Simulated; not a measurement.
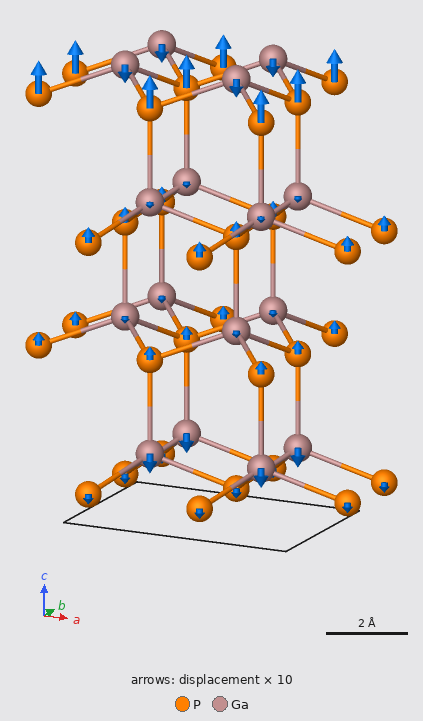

A (0 0 1) slab of GaP as cut from the relaxed bulk. The blue arrows show how the atoms are displaced, magnified 10 times. A ball-and-stick model of the 2 × 2 repeat of the cell, outlined in the plane, without the vacuum, seen slightly off an axis.

Theory: DFT PBEsol, scalar-relativistic, plane waves, PAW. (plane-wave cutoff 420 eV; occupations gaussian; no spin polarisation) The k-mesh is chosen for each cell (12×12×4, 9×9×1). Smearing widths differ between the runs.

Describe the change and its computed effect.

Answer. The atoms of the slab are relaxed at the bulk's in-plane cell. The surface energy (mean of the two faces) falls from 1.62 to 1.58 J/m². The top spacing, between the Ga and P planes, goes from 0.80 to 0.67 Å (−16.3 %), the bottom one (P to Ga) from 0.80 to 0.77 Å (−3.0 %). The cell stays as it was. The largest move relative to the layer's centre is that of a P atom, 0.083 Å along the normal (+c). Largest moves by element: P 0.083 Å, Ga 0.050 Å. Among the bonded contacts that change: Ga–P 2.354 → 2.311 to 2.462 Å.

Wall time of the runs, where recorded: PBEsol single point (2 runs, 4 to 8 atoms), 58 to 69 s each; PBEsol relaxation (8 atoms), 4.8 min. They ran on one thread of Intel Xeon at 2.5 GHz (Skylake/Cascade Lake). Each time covers all that its run computed. The hosts were shared, so the times are rough. The program was a development build.
